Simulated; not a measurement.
Start from this file.

```cif
data_structure
_symmetry_space_group_name_H-M 'P 1'
_symmetry_Int_Tables_number 1
_cell_length_a 5.0554
_cell_length_b 5.1578
_cell_length_c 5.1633
_cell_angle_alpha 92.127
_cell_angle_beta 118.232
_cell_angle_gamma 119.221
_cell_volume 97.03
loop_
_atom_site_label
_atom_site_type_symbol
_atom_site_symmetry_multiplicity
_atom_site_Wyckoff_symbol
_atom_site_fract_x
_atom_site_fract_y
_atom_site_fract_z
_atom_site_occupancy
Na1 Na 1 a 0.00000 0.00000 0.00000 1
Na2 Na 1 a 0.51373 0.29139 0.75344 1
In1 In 1 a 0.00073 0.50032 0.51588 1
In2 In 1 a 0.54050 0.77876 0.26146 1
```

Question: Give a crystallographic description of this input.

Answer: It has the composition NaIn. The structure is triclinic, space group P1. Counting shared atoms by their share gives 2 Na, 2 In, or 4 atoms.

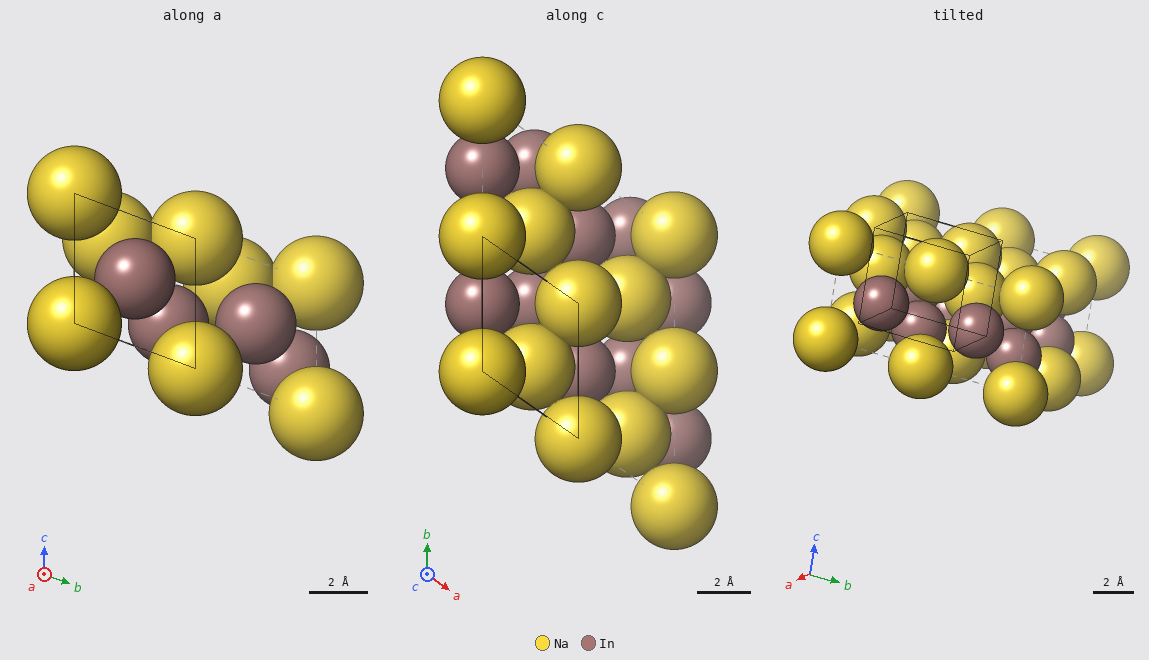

Space-filling representation of a periodic structure, projected along the a axis, along the c axis and slightly off an axis. The structure is repeated 2×2×1 times; solid lines mark one unit cell. Colours: sodium yellow, indium brown.

The cell started as a structure as deposited in the Crystallography Open Database. The cell was then strained or its atoms displaced on purpose. It went into a calculation with the program.

The PBEsol single point behind this (4 atoms in its input) took 31 s on 2 threads (processor not recorded). The program was a development build.
